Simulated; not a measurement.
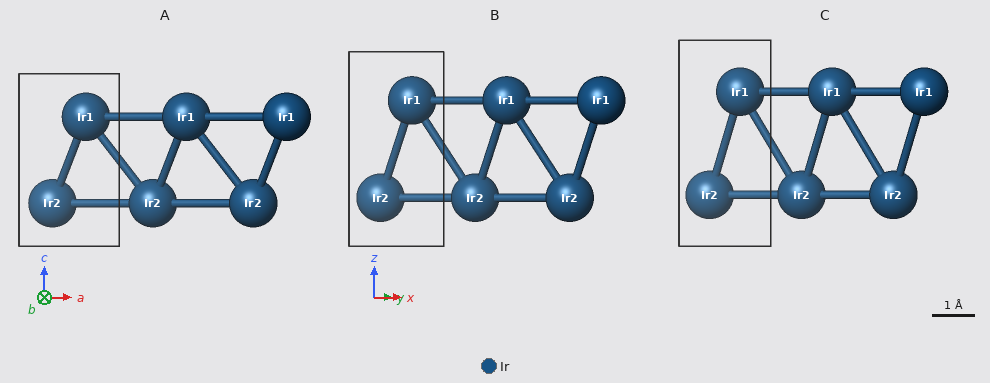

Frames of a one-coordinate scan of crystalline Ir (P6_3/mmc). x, y and z are the Cartesian axes of the input. Style: ball-and-stick. Shown: the cell of the calculation, repeated 3 × 2 × 1 with one cell outlined, along the b axis.

Theory: DFT r2SCAN, scalar-relativistic, plane waves, PAW. Set-up: plane-wave cutoff 500 eV; k-point mesh 30 × 30 × 16; occupations gaussian; smearing width 0.15 eV; no spin polarisation. Energies (free energies at the smearing named) are counted from the relaxed crystal.

Question: What is being scanned?

Answer: The ratio of the cell's length along z to its lengths across, counted as 1 for the reference, is changed at fixed volume (a c/a path), with the atoms kept at their fractional coordinates. In the frames the relative ratio is 0.92 (A), 1.10 (B), 1.20 (C). Their energies are 74 meV/atom, 99 meV/atom, 384 meV/atom.

Cost: 5 of the runs behind this (r2SCAN single point; inputs of 2 atoms) took 73 s to 1.9 min of wall time each (median 73 s), on one thread of Intel Xeon at 2.5 GHz (Skylake/Cascade Lake). The hosts were shared, so the times are rough. The program was a development build.
